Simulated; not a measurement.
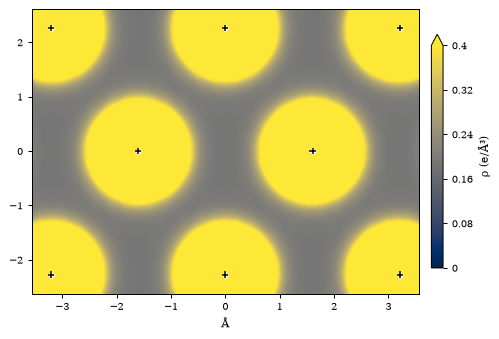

The valence electron density on a plane through atoms (crosses mark nuclei in the plane).

These are results of an electronic-structure code, DFT PBEsol, scalar-relativistic, plane waves, PAW, not measurements.

Candidates:
A. Ti, a = 3.21 Å, b = 3.21 Å, c = 3.21 Å, α = 90.00°, β = 90.00°, γ = 90.00°. Space group Im-3m; computed without spin polarisation.
B. SiNi, a = 5.09 Å, b = 3.42 Å, c = 5.53 Å, α = 90.00°, β = 90.00°, γ = 90.00°. Space group Pnma; changed on purpose from its base cell (strain +0.0175 x Voigt [0, 1, 0, 0, 0, 0], atoms carried along); computed pressure about −3 GPa in this cell; computed without spin polarisation.
C. GaSb, a = 4.31 Å, b = 4.31 Å, c = 7.10 Å, α = 90.00°, β = 90.00°, γ = 120.00°. Space group P6₃mc; a cell that goes back to a database of computed crystals (as listed there, or changed since), not necessarily the ambient phase.

### Which system is this?

Candidate A: Ti on the (110) plane of the conventional cell, which holds Ti. Ti–Ti (2.78 Å): the density is about 0.2 e/Å³ at the midpoint.

Wall-clock times: PBEsol cell relaxation (2 runs), 13 to 38 s each on 1 to 4 threads of Arm Neoverse V1; PBEsol single point (8 atoms), 39 s on 2 threads of Intel Xeon Platinum 8259CL (Skylake/Cascade Lake). Each time covers all that its run computed. The hosts were shared, so the times are rough. The program was a development build.
